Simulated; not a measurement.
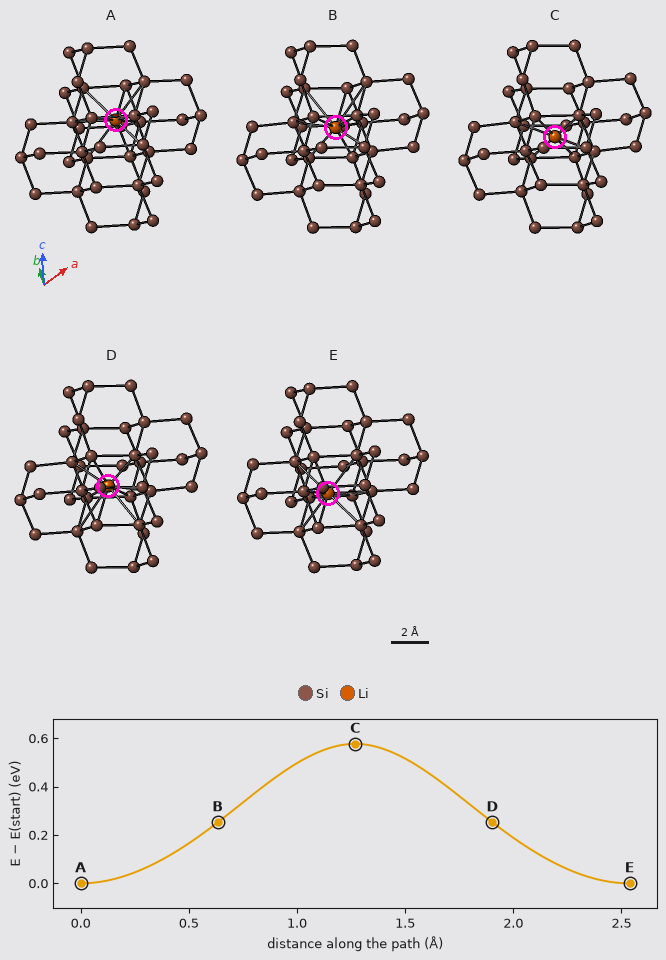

A search for the minimum-energy path of a defect cell of composition LiSi$_{16}$ (cell charge +1) (17 atoms in the cell) by the nudged elastic band. Images are numbered from 0 (start) to 4 (end). Frames A to E are images 0, 1, 2, 3, 4. The picture is a ball-and-stick view of the atoms within 5.4 Å of the middle of the path, seen from a free direction. The moving atom is ringed, with any periodic copies. Bonds to atoms that aren't drawn are left out.

Level of theory: DFT PBEsol, scalar-relativistic, plane waves, PAW. Set-up: plane-wave cutoff 420 eV; k-point mesh 3 × 3 × 3; Gaussian smearing 0.02 eV; 3 movable images; climbing image.

> Read off the barrier and say what moves.

The two ends have the same energy, and the highest point, image 2, lies 0.58 eV above the start. The Li atom travels furthest, 2.34 Å from end to end, along [−1 −1 −1], on a straight line. At the highest image its nearest neighbour (Si) is 2.35 Å away, against 2.40 Å at the start, and the surrounding atoms stand up to 0.19 Å off the mean of their end positions. The band converged in 4 iterations, with a climbing image at the top.

Limits of the set-up: the periodic images lie only 7.7 Å apart, so the values are limited by the cell's size; the cell is charged, on a uniform background, and energies carry no finite-size correction.

The PBEsol path search behind this (17 atoms in its input) took 2.8 min on 4 threads of Arm Neoverse N1, with a peak memory of 1.4 GiB. Command: `dft run input.yaml --threads 4 --pin off --max-ram 10240MiB --backend cpu --events-out ev --progress --plain --runs-dir out`. The host was shared, so the time is rough. The program was a development build.
